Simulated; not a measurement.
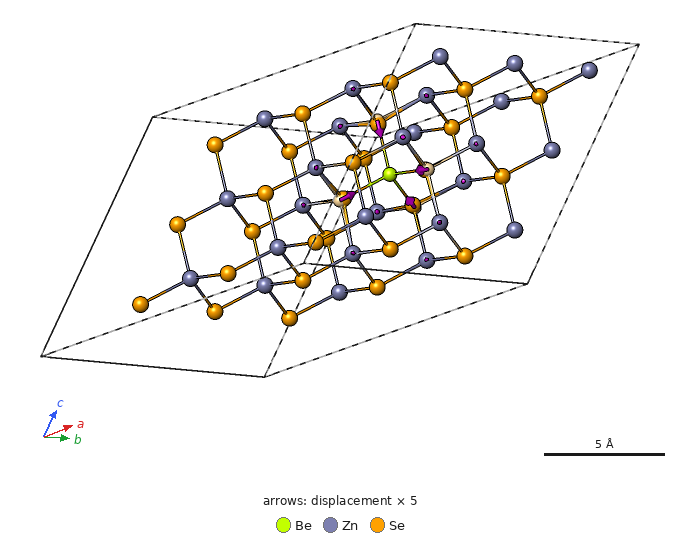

A relaxation of a defect cell of composition BeZn₂₆Se₂₇. The starting structure is drawn faded, the final one solid; purple arrows show the displacements, 5 times their true length.

A ball-and-stick model of the cell of the calculation (origin shifted), seen from a free direction.

Theory: DFT PBE, scalar-relativistic, plane waves, PAW. Settings: plane-wave cutoff 420 eV; k-point mesh 2 × 2 × 2; occupations gaussian; smearing width 0.02 eV; no spin polarisation; atoms relaxed in a fixed cell; force threshold 0.03 eV/Å; at most 40 steps.

### Atoms of which element are displaced furthest, and by how much?

Selenium: up to 0.17 Å, against 0.04 Å for zinc.

### Describe the change and its energy.

The largest moves, 0.17 Å, are those of Se atoms. By element the largest moves are Se 0.17 Å, Zn 0.04 Å. Be stays in place. The cell doesn't change. Some distances before and after: Be–Se 2.482 → 2.311 Å, Se–Zn 2.482 → 2.510 Å. Among the angles between lasting bonds that change: Se–Zn–Se 109.5° → 113.4°, Zn–Se–Zn 109.5° → 106.0°, Be–Se–Zn 109.5° → 112.7°. The energy falls by 0.388 eV per cell of the calculation in 2 geometry steps. Largest force component: 0.61 eV/Å at the start, 0.009 eV/Å at the end. Cost: 2.1 min on 8 threads of Arm Neoverse V1, on a shared host, peak memory 7.4 GiB.
